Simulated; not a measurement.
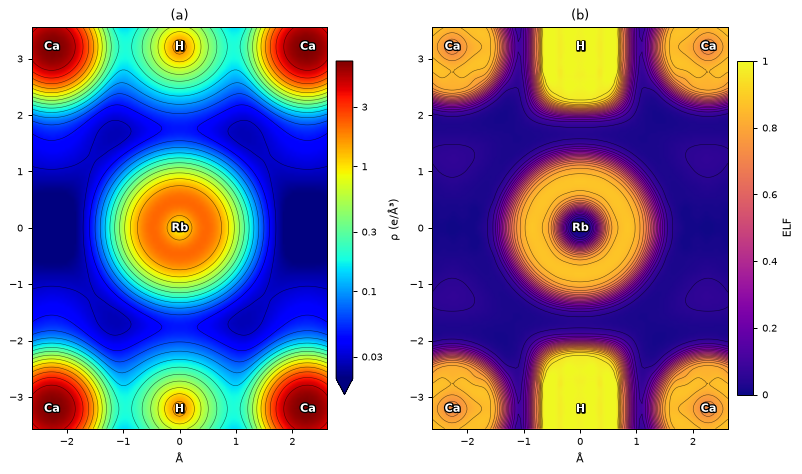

*RbCaH$_{3}$. (a) valence pseudo-density; (b) electron localisation function on the (11̄0) plane of the conventional cell.*

Space group Pm-3m; computed pressure about −2 GPa in this cell.

Theory: DFT LDA, scalar-relativistic, plane waves, PAW.

```
CELL_PARAMETERS angstrom
4.54028 0.00000 0.00000
0.00000 4.54028 0.00000
0.00000 0.00000 4.54028
ATOMIC_POSITIONS crystal
Rb 0.00000 0.00000 0.00000
Ca 0.50000 0.50000 0.50000
H 0.00000 0.50000 0.50000
H 0.50000 0.00000 0.50000
H 0.50000 0.50000 0.00000
```

Q: Interpret the plot.

A: Atoms in the plane: Rb, Ca and H.
Ca–H (2.27 Å): the density is about 0.24 e/Å³ at the midpoint; the ELF climbs to about 1 towards the hydrogen; an ionic contact to a hydride ion.
Rb–H (3.21 Å): ρ at the midpoint is about 0.06 e/Å³; the ELF climbs to about 1 towards the hydrogen.
Between the atoms the lowest density in this plane is 0.009 e/Å³.
The features right at Rb and Ca lie inside the PAW spheres, where the map follows smoothed inner orbitals and isn't to be read closely.

Cost: the LDA single point behind this (5 atoms in its input) took 70 s of wall time on one thread (processor not recorded). Launch command: `dft run input.yaml --threads 1 --pin off --max-ram 2560MiB --backend cpu --events-out ev --progress --plain --runs-dir out`. The program was a development build.
